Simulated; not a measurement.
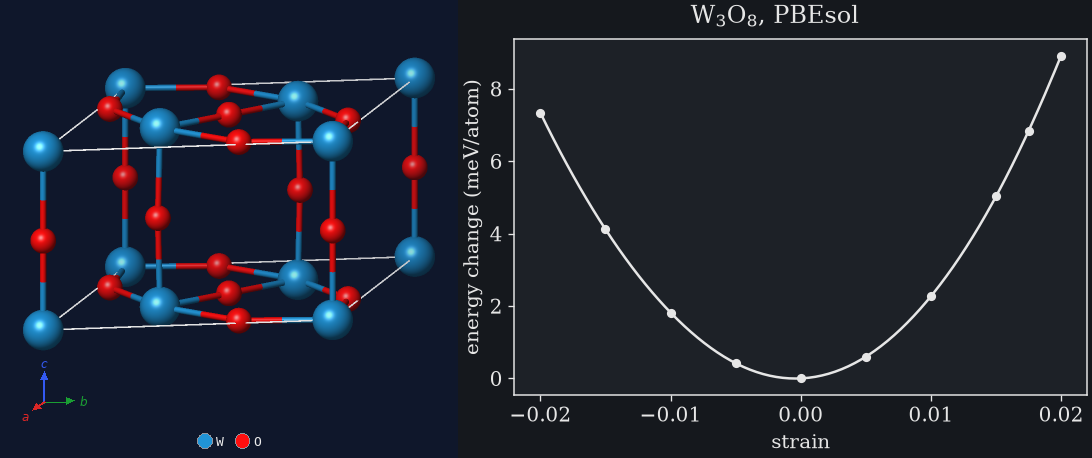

Plotted: energy change against strain for W₃O₈, space group Cmmm (No. 65). The cell is drawn beside the plot.

Starting cell:
```yaml
crystal:
  lattice:
    - [3.24079, -5.10406, 0.00000]
    - [3.24079, 5.10406, 0.00000]
    - [0.00000, 0.00000, 3.78186]
  atoms:
    - { symbol: W, position: [0.00000, 0.00000, 0.00000] }
    - { symbol: W, position: [0.68561, 0.31439, 0.00000] }
    - { symbol: W, position: [0.31439, 0.68561, 0.00000] }
    - { symbol: O, position: [0.50000, 0.50000, 0.00000] }
    - { symbol: O, position: [0.00000, 0.00000, 0.50000] }
    - { symbol: O, position: [0.69118, 0.30882, 0.50000] }
    - { symbol: O, position: [0.30882, 0.69118, 0.50000] }
    - { symbol: O, position: [0.04209, 0.33613, 0.00000] }
    - { symbol: O, position: [0.95791, 0.66387, 0.00000] }
    - { symbol: O, position: [0.33613, 0.04209, 0.00000] }
    - { symbol: O, position: [0.66387, 0.95791, 0.00000] }
```

Method: homogeneous strain of a crystal along one Voigt pattern with engineering shear, fractional coordinates fixed, by plane-wave density functional theory with PAW datasets, free energies less that of the undisturbed cell, pressure positive in compression; scalar-relativistic. Level: PBEsol, no spin polarisation.

- wave cutoff: 420 eV
- k mesh: 8×8×10
- occupations: Gaussian
- smearing width: 0.15 eV
- k shift: (0, 0, 0) (mesh steps)
- start: relaxed
- strain pattern: (1, -1, 0, 0, 0, 0) (xx yy zz yz xz xy with engineering shear)

From this curve and the settings, what does the calculation give for the tensile stress summed over the strain pattern and pressure at the same points?

The tensile stress summed over the strain pattern rises from −10.3 GPa at strain −0.0200 to 12.5 GPa at 0.0200, and changes sign near −0.0004. The pressure rises from −0.664 GPa at strain −0.0200 to 1.584 GPa at 0.0200, and changes sign near −0.0007.

```json
{"strain": "-0.0200", "tensile stress summed over the strain pattern (GPa)": "-10.3", "pressure (GPa)": "-0.664"}
{"strain": "-0.0150", "tensile stress summed over the strain pattern (GPa)": "-7.8", "pressure (GPa)": "-0.565"}
{"strain": "-0.0100", "tensile stress summed over the strain pattern (GPa)": "-5.3", "pressure (GPa)": "-0.417"}
{"strain": "-0.0050", "tensile stress summed over the strain pattern (GPa)": "-2.6", "pressure (GPa)": "-0.217"}
{"strain": "0.0000", "tensile stress summed over the strain pattern (GPa)": "0.2", "pressure (GPa)": "0.035"}
{"strain": "0.0050", "tensile stress summed over the strain pattern (GPa)": "3.2", "pressure (GPa)": "0.341"}
{"strain": "0.0100", "tensile stress summed over the strain pattern (GPa)": "6.2", "pressure (GPa)": "0.702"}
{"strain": "0.0150", "tensile stress summed over the strain pattern (GPa)": "9.3", "pressure (GPa)": "1.116"}
{"strain": "0.0175", "tensile stress summed over the strain pattern (GPa)": "10.9", "pressure (GPa)": "1.343"}
{"strain": "0.0200", "tensile stress summed over the strain pattern (GPa)": "12.5", "pressure (GPa)": "1.584"}
```

Keep in mind: no spin polarisation, a magnetic state may lie lower.

Timing: 10 of the runs behind this (PBEsol single point; inputs of 11 atoms) needed 16 to 23 s of wall time each (median 17 s), on 4 threads of Arm Neoverse V2. Launch command: `dft run input.yaml --threads 4 --pin off --max-ram 9216MiB --backend cpu --events-out ev --progress --plain --runs-dir out`. The hosts were shared with other jobs. The program was a development build.
